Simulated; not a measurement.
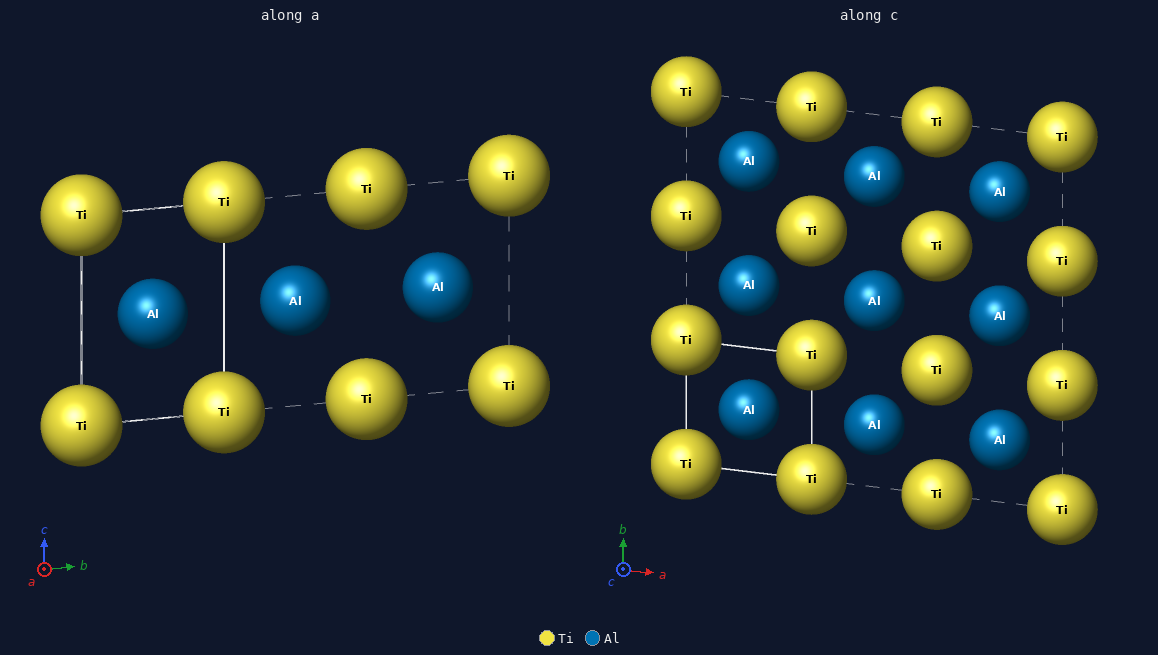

Spheres-only drawing of the structure, looking along the a axis and along the c axis. The drawing covers 3×3×1 cells, and the solid lines enclose one unit cell.

TiAl, a = 2.96 Å, b = 2.92 Å, c = 4.27 Å, α = 85.14°, β = 86.65°, γ = 96.56°.

Calculation details: DFT PBE, scalar-relativistic, plane waves, PAW; wavefunction cutoff 420 eV, k-point mesh 12×12×10, Gaussian smearing of 0.1 eV, no spin polarisation.

**What is the electronic character?**

No gap: in this calculation bands cross the Fermi level.

**Under what pressure is the structure?**

The computed pressure is -9.0 GPa (stretched: it would shrink). The stress isn't hydrostatic: its largest component is 10.2 GPa in size.

The structure was taken from a structure as deposited in the Crystallography Open Database. The cell was then strained or its atoms displaced on purpose. It was run through an electronic-structure code as a DFT input.

At this level of theory the cell isn't at rest (stretched, at -9 GPa), so its distances can differ from those at equilibrium, the more so the softer the solid.

Run time: the PBE single point behind this (2 atoms in its input) needed 41 s of wall time on one thread (processor not recorded). The command was `dft run input.yaml --threads 1 --pin off --max-ram 1331MiB --backend cpu --events-out ev --progress --plain --runs-dir out`. The program was a development build.
